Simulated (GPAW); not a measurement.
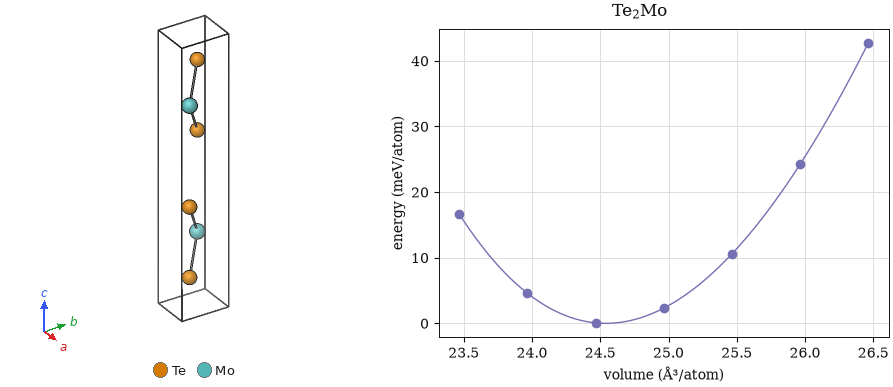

The picture above shows the energy against volume for Te₂Mo, space group P6_3/mmc (No. 194). The conventional cell is drawn beside the plot.

The given structure:
```xyz
6
Lattice="3.5182 0.0000 0.0000 -1.7591 3.0469 0.0000 0.0000 0.0000 13.9736" Properties=species:S:1:pos:R:3 pbc="T T T"
Te    1.7591    1.0156    5.2960
Te    0.0000    2.0312   12.2828
Te    1.7591    1.0156    1.6908
Te    0.0000    2.0312    8.6776
Mo    1.7591    1.0156   10.4802
Mo    0.0000    2.0312    3.4934
```

Computed with GPAW 26.7.0: PAW DFT in plane waves, on a grid or in atomic orbitals, no spin polarisation; energies at scaled volumes of the given cell, shape and fractions fixed, counted from the fit's minimum, third-order Birch-Murnaghan fit. Level: PBEsol.

k mesh 9×9×2; occupations Fermi–Dirac; smearing width 0.05 eV; potentials PAW data sets made by gpaw setup for the functional; wave cutoff 600 eV; program settings basis pw.

This calculation gives: equilibrium volume 24.54 Å³/atom and bulk modulus 104 GPa.

Now Te is replaced by S on all its sites, which gives MoS₂ in the same structure. The second calculation uses k mesh 10×10×3. Predict the effect.

The equilibrium volume falls from 24.54 to 17.51 Å³/atom (−29 %) and the bulk modulus rises from 104 to 156 GPa (+50 %).

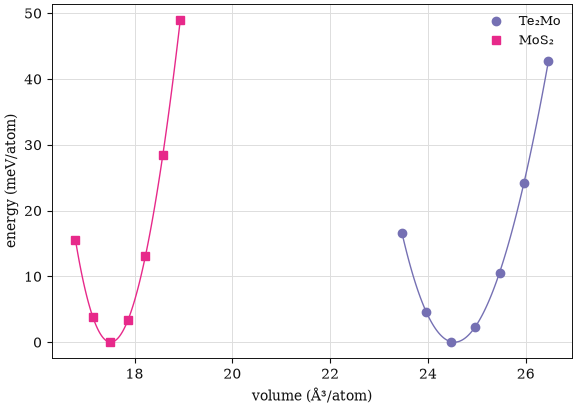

The two results together.

For both, limits of the calculation: the atomic fractions, and in a volume scan the shape, are frozen while scaling, which makes layered, chain and framework solids too stiff.

V0 and the bulk modulus come from third-order Birch–Murnaghan fits.

Of two timed runs behind this (PBEsol equation of state; inputs of 6 atoms), the shorter took 2.1 min of wall time and the longer 3.9 min, on 4 MPI ranks of Arm Neoverse V1 or Intel Xeon 6975P-C (Granite Rapids). The hosts were shared, so the times are rough.
